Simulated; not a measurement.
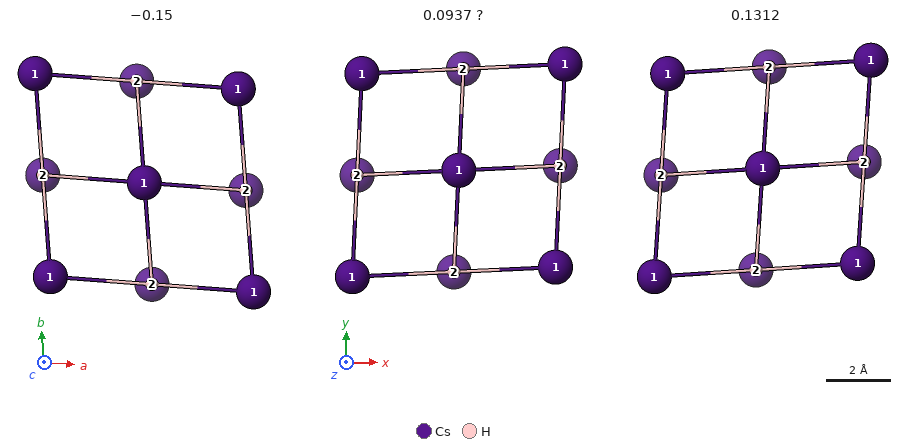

A scan of a crystal of CsH (Fm-3m): the cell is strained in shear in the xy plane, with the atoms kept at their fractional coordinates. x, y and z are the Cartesian axes of the input. The picture is a ball-and-stick view of the conventional cell (4 times the calculation's cell), seen along the c axis. Lengths and directions refer to the drawn axes.

Method: DFT PBEsol, scalar-relativistic, plane waves, PAW. Set-up: plane-wave cutoff 420 eV; k-point mesh 8 × 8 × 8; occupations gaussian; smearing width 0.05 eV; no spin polarisation. Energies (free energies at the smearing named) are counted from the cell as listed in its source, which wasn't relaxed.

```json
{"engineering shear strain": "−0.1500", "energy change (meV/atom)": "12.4"}
{"engineering shear strain": "−0.0750", "energy change (meV/atom)": "3.0"}
{"engineering shear strain": "0.0000", "energy change (meV/atom)": "0.0"}
{"engineering shear strain": "0.0187", "energy change (meV/atom)": "0.2"}
{"engineering shear strain": "0.0375", "energy change (meV/atom)": "0.8"}
{"engineering shear strain": "0.0562", "energy change (meV/atom)": "1.7"}
{"engineering shear strain": "0.0937", "energy change (meV/atom)": "?"}
{"engineering shear strain": "0.1125", "energy change (meV/atom)": "6.9"}
{"engineering shear strain": "0.1312", "energy change (meV/atom)": "9.4"}
```

Q: One row is withheld. What is its energy?

A: A straight line between the two neighbours gives 5.2 meV/atom. A cubic through the four nearest rows (0.0375, 0.0562, 0.1125, 0.1312) gives, with Lagrange weights, (−0.2012)(0.8) + (0.5018)(1.7) + (1.0009)(6.9) + (−0.3015)(9.4) = 4.8 meV/atom. The calculation gives 4.8 meV/atom, so the cubic is right to the digits shown and the straight line 0.4 meV/atom too high, as the curve bends upwards here.

The whole profile:

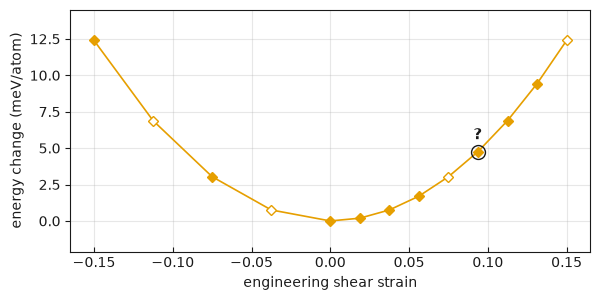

Cost: 9 of the runs behind this (PBEsol single point; inputs of 2 atoms) took 1.3 to 4.5 s of wall time each (median 3.4 s), on one thread (processor not recorded). The program was a development build.
